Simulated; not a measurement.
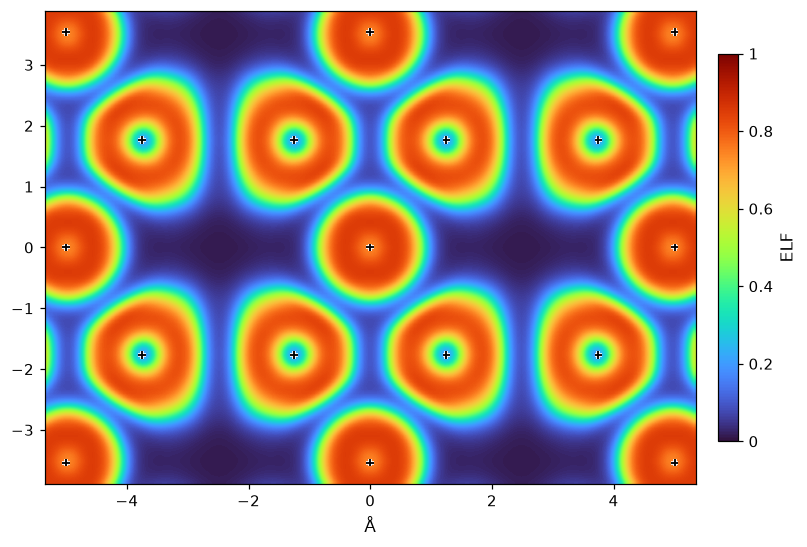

The ELF on a plane through atoms (crosses mark nuclei in the plane).

Level of theory: DFT LDA, scalar-relativistic, plane waves, PAW.

Candidates:
A. BN, a = 4.31 Å, b = 2.49 Å, c = 3.54 Å, α = 90.00°, β = 114.35°, γ = 90.00°. Space group Cm; a cell that goes back to a database of computed crystals (as listed there, or changed since), not necessarily the ambient phase.
B. HfO$_{2}$, a = 5.00 Å, b = 5.00 Å, c = 5.00 Å, α = 90.00°, β = 90.00°, γ = 90.00°. Space group Fm-3m.

**Which candidate gave the map?**

Candidate B: HfO$_{2}$ on the (101) plane of the conventional cell, which holds Hf and O. Hf–O (2.17 Å): the ELF peaks at about 0.85 in the valence shell of O, 0.6 Å from its nucleus, and drops to about 0.15 between the two atoms (no shared electron pair shows on this line).

One of the runs behind this, the LDA cell relaxation (3 atoms in its input), needed 5.8 s on one thread of Arm Neoverse N1, with a peak memory of 0.3 GiB. The host was shared with other jobs. The program was a development build.
